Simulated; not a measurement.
## Run report: Si$_{3}$N$_{4}$, field-gradient calculation (part 2 of 2)

Continued. System: Si$_{3}$N$_{4}$ (I-43d, 14 atoms in the cell). Method: DFT, PBE, plane waves, PAW, no spin polarisation; cutoff 500 eV, 6×6×6 k-mesh, Fermi–Dirac smearing of 0.02 eV. The structure derives from an entry of the Crystallography Open Database.

Geometry of the input (Å; fractional positions):
```
-3.2374  3.2374  3.2374
3.2374  -3.2374  3.2374
3.2374  3.2374  -3.2374
Si 0.2500  0.1250  0.8750
Si 0.8750  0.2500  0.1250
Si 0.7500  0.3750  0.6250
Si 0.6250  0.7500  0.3750
Si 0.1250  0.8750  0.2500
Si 0.3750  0.6250  0.7500
N  0.5628  0.5628  0.5628
N  0.4372  0.5000  0.0000
N  0.5000  0.0000  0.9372
N  0.0000  0.4372  0.5000
N  0.9372  0.5000  -0.0000
N  0.0628  0.0628  0.0628
N  -0.0000  0.9372  0.5000
N  0.5000  -0.0000  0.4372
```

File populations.tsv
```
# site	symbol	l	j	q
# orbitals = lowdin
# n_electrons = 64.000000
# spilling = 0.013751
0	Si	0_3S	-	0.815178
0	Si	1_3P	-	1.774313
1	Si	0_3S	-	0.815178
1	Si	1_3P	-	1.774313
2	Si	0_3S	-	0.815178
2	Si	1_3P	-	1.774313
3	Si	0_3S	-	0.815178
3	Si	1_3P	-	1.774313
4	Si	0_3S	-	0.815178
4	Si	1_3P	-	1.774313
5	Si	0_3S	-	0.815178
5	Si	1_3P	-	1.774313
6	N	0_2S	-	1.376101
6	N	1_2P	-	4.571771
7	N	0_2S	-	1.376101
7	N	1_2P	-	4.571771
8	N	0_2S	-	1.376101
8	N	1_2P	-	4.571771
9	N	0_2S	-	1.376101
9	N	1_2P	-	4.571771
10	N	0_2S	-	1.376101
10	N	1_2P	-	4.571771
11	N	0_2S	-	1.376101
11	N	1_2P	-	4.571771
12	N	0_2S	-	1.376101
12	N	1_2P	-	4.571771
13	N	0_2S	-	1.376101
13	N	1_2P	-	4.571771
```

File rho_z.tsv
```
# z_ang	rho[e/angstrom^3]
# format = dft-planar-average/11
# lattice	-3.237350000	3.237350000	3.237350000
# lattice	3.237350000	-3.237350000	3.237350000
# lattice	3.237350000	3.237350000	-3.237350000
# sites	14
# site	14	2.428012500	3.237350000	-1.618675000
# site	14	-1.618675000	2.428012500	3.237350000
# site	14	0.809337500	3.237350000	1.618675000
# site	14	1.618675000	0.809337500	3.237350000
# site	14	3.237350000	-1.618675000	2.428012500
# site	14	3.237350000	1.618675000	0.809337500
# site	7	1.821980580	1.821980580	1.821980580
# site	7	0.203305580	-0.203305580	3.034044420
# site	7	1.415369420	4.652719420	-1.415369420
# site	7	3.034044420	0.203305580	-0.203305580
# site	7	-1.415369420	1.415369420	4.652719420
# site	7	0.203305580	0.203305580	0.203305580
# site	7	4.652719420	-1.415369420	1.415369420
# site	7	-0.203305580	3.034044420	0.203305580
0.000000	7.559745e-1
0.124606	7.414971e-1
0.249211	7.012173e-1
0.373817	6.423886e-1
0.498423	5.726134e-1
0.623028	4.984630e-1
0.747634	4.258269e-1
0.872240	3.600123e-1
0.996845	3.056134e-1
1.121451	2.656905e-1
1.246057	2.408731e-1
1.370662	2.304299e-1
1.495268	2.338989e-1
1.619874	2.514324e-1
1.744479	2.837475e-1
1.869085	3.311421e-1
1.993691	3.917591e-1
2.118296	4.616095e-1
2.242902	5.357045e-1
2.367508	6.084374e-1
2.492113	6.736231e-1
2.616719	7.241757e-1
2.741325	7.523004e-1
2.865930	7.523004e-1
2.990536	7.241757e-1
3.115141	6.736231e-1
3.239747	6.084374e-1
3.364353	5.357045e-1
3.488958	4.616095e-1
3.613564	3.917591e-1
3.738170	3.311421e-1
3.862775	2.837475e-1
3.987381	2.514324e-1
4.111987	2.338989e-1
4.236592	2.304299e-1
4.361198	2.408731e-1
4.485804	2.656905e-1
4.610409	3.056134e-1
4.735015	3.600123e-1
4.859621	4.258269e-1
4.984226	4.984630e-1
5.108832	5.726134e-1
5.233438	6.423886e-1
5.358043	7.012173e-1
5.482649	7.414971e-1
```

File v_z.tsv
```
# z_ang	v_es[eV]	v_tot[eV]
# format = dft-planar-average/11
# xc	pbe
# density_cutoff_ev	2000
# datasets	Si=:simpson_from_first_knot:soft	N=:simpson_from_first_knot:soft
# lattice	-3.237350000	3.237350000	3.237350000
# lattice	3.237350000	-3.237350000	3.237350000
# lattice	3.237350000	3.237350000	-3.237350000
# sites	14
# site	14	2.428012500	3.237350000	-1.618675000
# site	14	-1.618675000	2.428012500	3.237350000
# site	14	0.809337500	3.237350000	1.618675000
# site	14	1.618675000	0.809337500	3.237350000
# site	14	3.237350000	-1.618675000	2.428012500
# site	14	3.237350000	1.618675000	0.809337500
# site	7	1.821980580	1.821980580	1.821980580
# site	7	0.203305580	-0.203305580	3.034044420
# site	7	1.415369420	4.652719420	-1.415369420
# site	7	3.034044420	0.203305580	-0.203305580
# site	7	-1.415369420	1.415369420	4.652719420
# site	7	0.203305580	0.203305580	0.203305580
# site	7	4.652719420	-1.415369420	1.415369420
# site	7	-0.203305580	3.034044420	0.203305580
0.000000	-4.491573e-1	-1.309728e1
0.124606	-2.769700e-1	-1.290004e1
0.249211	2.013291e-1	-1.232332e1
0.373817	8.759679e-1	-1.144399e1
0.498423	1.602913e0	-1.040510e1
0.623028	2.270680e0	-9.353890e0
0.747634	2.828966e0	-8.394626e0
0.872240	3.240890e0	-7.594321e0
0.996845	3.482689e0	-6.987653e0
1.121451	3.613700e0	-6.541932e0
1.246057	3.662049e0	-6.262018e0
1.370662	3.650630e0	-6.161398e0
1.495268	3.658227e0	-6.192306e0
1.619874	3.649014e0	-6.378411e0
1.744479	3.558036e0	-6.746541e0
1.869085	3.380722e0	-7.267893e0
1.993691	3.056378e0	-7.970883e0
2.118296	2.565218e0	-8.858255e0
2.242902	1.948596e0	-9.873198e0
2.367508	1.241293e0	-1.093468e1
2.492113	5.231098e-1	-1.191344e1
2.616719	-7.072631e-2	-1.265631e1
2.741325	-4.055094e-1	-1.304785e1
2.865930	-4.055094e-1	-1.304785e1
2.990536	-7.072631e-2	-1.265631e1
3.115141	5.231098e-1	-1.191344e1
3.239747	1.241293e0	-1.093468e1
3.364353	1.948596e0	-9.873198e0
3.488958	2.565218e0	-8.858255e0
3.613564	3.056378e0	-7.970883e0
3.738170	3.380722e0	-7.267893e0
3.862775	3.558036e0	-6.746541e0
3.987381	3.649014e0	-6.378411e0
4.111987	3.658227e0	-6.192306e0
4.236592	3.650630e0	-6.161398e0
4.361198	3.662049e0	-6.262018e0
4.485804	3.613700e0	-6.541932e0
4.610409	3.482689e0	-6.987653e0
4.735015	3.240890e0	-7.594321e0
4.859621	2.828966e0	-8.394626e0
4.984226	2.270680e0	-9.353890e0
5.108832	1.602913e0	-1.040510e1
5.233438	8.759679e-1	-1.144399e1
5.358043	2.013291e-1	-1.232332e1
5.482649	-2.769700e-1	-1.290004e1
```

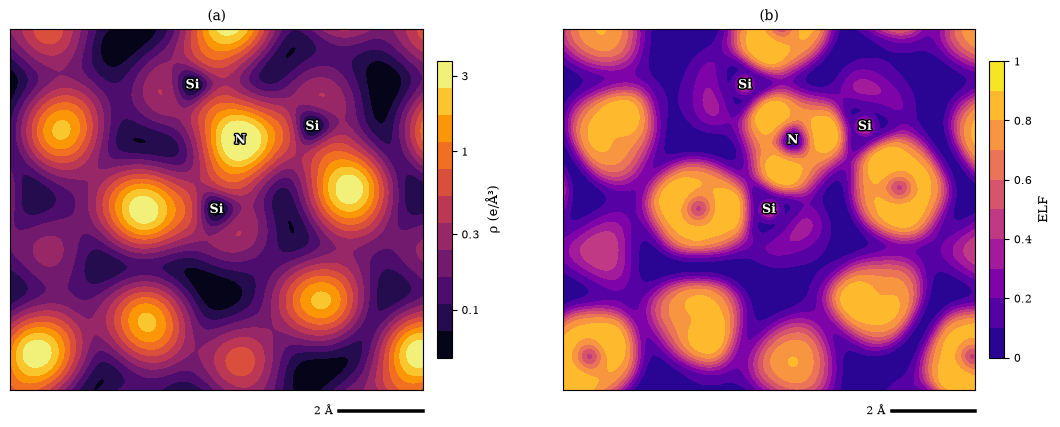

*(a) valence electron density; (b) ELF on the (111) plane of the conventional cell.*

Atoms in the plane: Si and N. Si–N (1.75 Å): ρ at the midpoint is about 1.1 e/Å³; the ELF peaks at about 0.90 between the atoms, which marks a shared but strongly polarised pair. Away from the nuclei the density in this plane falls to 0.05 e/Å³ at its lowest. The fields are those of the smooth PAW valence density.

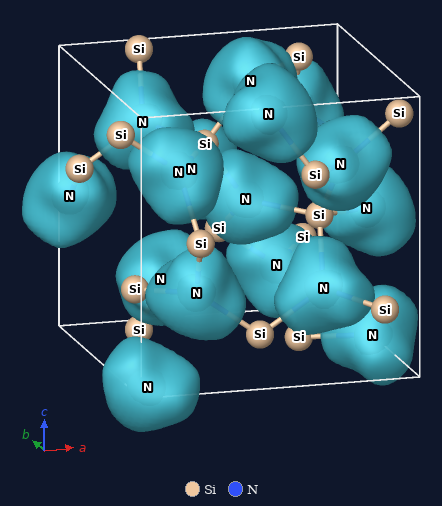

*Isosurface of the electron localisation function at 0.65 (cyan), seen slightly off an axis. Core shells and regions of very low density are left out. Sticks mark near contacts. The outline is the cell set on symmetry axes.*

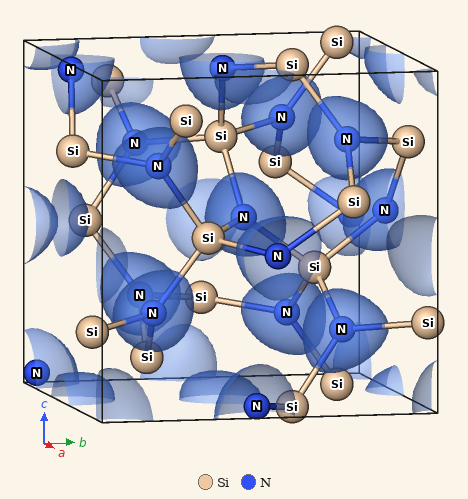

*Isosurface of the valence electron density at 1 e/Å³ (blue), seen slightly off an axis. Sticks mark near contacts. The outline is the cell set on symmetry axes.*

At this value the density breaks into separate islands; it holds about 45 % of the electrons treated as valence. It is pinched off along the Si–N (1.75 Å) contacts. On the grid the lowest density along these lines, outside the cores, is 0.81 e/Å³ (Si–N, 1.75 Å).

Key numbers

```tsv
quantity	value
outcome	converged
space group (tolerance 0.01 Å)	I-43d (220)
electrons treated	64
free energy	−6900.4460 eV
Fermi energy	11.390 eV
gap on the k-point mesh	4.07 eV
pressure	1.97 GPa
field gradient V_zz (10²¹ V/m²)	Si −0.10, Si −0.10, Si −0.10, Si −0.10, Si −0.10, Si −0.10, N −5.78, N −5.78 (the first 8 of 14 sites)
largest force (length of the vector)	0.021 eV/Å
wall time	18 s
peak memory	0.42 GiB
```

Remarks

Settings noted for this run: basis.ecutwfc = "500 eV".

Hardware used: one thread of Arm Neoverse V1. The host was shared, and the program was a development build.
